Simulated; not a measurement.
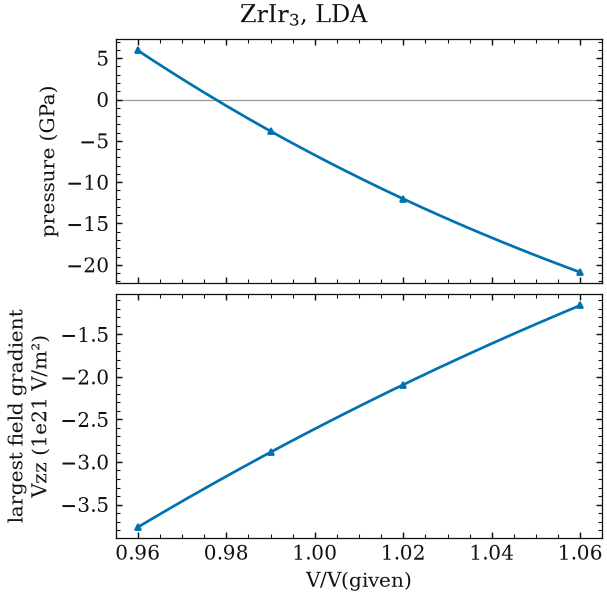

The figure shows the pressure and largest field gradient Vzz against V/V(given) for ZrIr₃, space group Pm-3m (No. 221).

Starting cell:
```
CELL_PARAMETERS angstrom
3.94000 0.00000 0.00000
0.00000 3.94000 0.00000
0.00000 0.00000 3.94000
ATOMIC_POSITIONS crystal
Zr 0.00000 0.00000 0.00000
Ir 0.00000 0.50000 0.50000
Ir 0.50000 0.00000 0.50000
Ir 0.50000 0.50000 0.00000
```

Method: periodic Kohn-Sham DFT of a crystal at fixed atoms, scaled to the stated factor times the given cell; pressure positive in compression. Level: LDA.

- method: frozen-core PAW
- relativity: scalar
- k mesh: 9×9×9
- occupations: Fermi–Dirac
- smearing width: 0.03 eV
- wave cutoff: 420 eV
- PAW set: soft_2

V(given) is 15.29 Å³/atom.

Q: How does the pressure vary with V/V(given)?

A: It falls from 5.9 GPa at V/V(given) 0.96 to −20.9 GPa at 1.06, and changes sign near 0.98.

Q: How does the largest field gradient Vzz vary with V/V(given)?

A: It rises from −3.767 1e21 V/m² at V/V(given) 0.96 to −1.158 1e21 V/m² at 1.06.

Limits of the calculation: PAW files made with PBE; field gradient without spin-orbit coupling on heavy atoms; no gap: field gradients move with the k mesh; no spin-orbit coupling on heavy atoms.

The computed values:

```json
{"V/V(given)": "0.96", "pressure (GPa)": "5.9", "largest field gradient Vzz (1e21 V/m²)": "-3.767"}
{"V/V(given)": "0.99", "pressure (GPa)": "-3.8", "largest field gradient Vzz (1e21 V/m²)": "-2.885"}
{"V/V(given)": "1.02", "pressure (GPa)": "-12.0", "largest field gradient Vzz (1e21 V/m²)": "-2.091"}
{"V/V(given)": "1.06", "pressure (GPa)": "-20.9", "largest field gradient Vzz (1e21 V/m²)": "-1.158"}
```

Run times: 4 timed runs behind this (inputs of 4 atoms) took 6.6 to 7.8 s of wall time each, on one thread of Intel Xeon Platinum 8259CL (Skylake/Cascade Lake). Launch command: `dft run input.yaml --threads 1 --pin off --max-ram 4096MiB --backend cpu --events-out ev --progress --plain --runs-dir out`. The hosts were shared with other jobs. The program was a development build.
